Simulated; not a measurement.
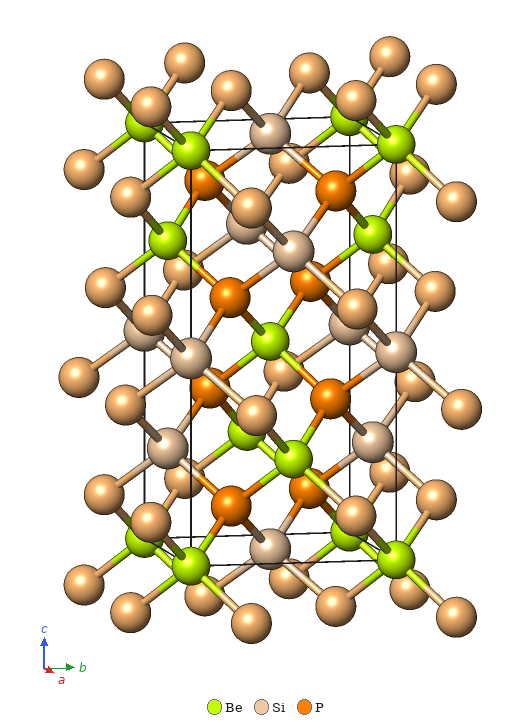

Structure drawing (ball-and-stick), viewed slightly off an axis. The conventional unit cell is drawn as a box. The bonded neighbours beyond the faces are included, in fainter colours.

Bond cut-offs: Be–P up to 2.64 Å, P–Si up to 2.53 Å (cut-off distances).

The composition is BeSiP2.

Which textbook structure type do you recognise?

Answer. Chalcopyrite.

What is the coordination of P?

Answer. Each P has two Be and two Si in a tetrahedral arrangement.

What lies around Si?

Answer. Four P in a tetrahedral arrangement.

In how many dimensions do the bonds extend?

Answer. The bonds build a three-dimensional framework.

Provenance: a structure listed in the Materials Project. Earlier steps of the study may have refined or changed the cell and positions. A calculation with the program used it as input.

The PBE single point behind this (16 atoms in its input) took 1.3 s on 4 threads (processor not recorded). The command was `dft run input.yaml --threads 4 --pin off --max-ram 5120MiB --backend cpu --events-out ev --progress --plain --runs-dir out`. The program was a development build.
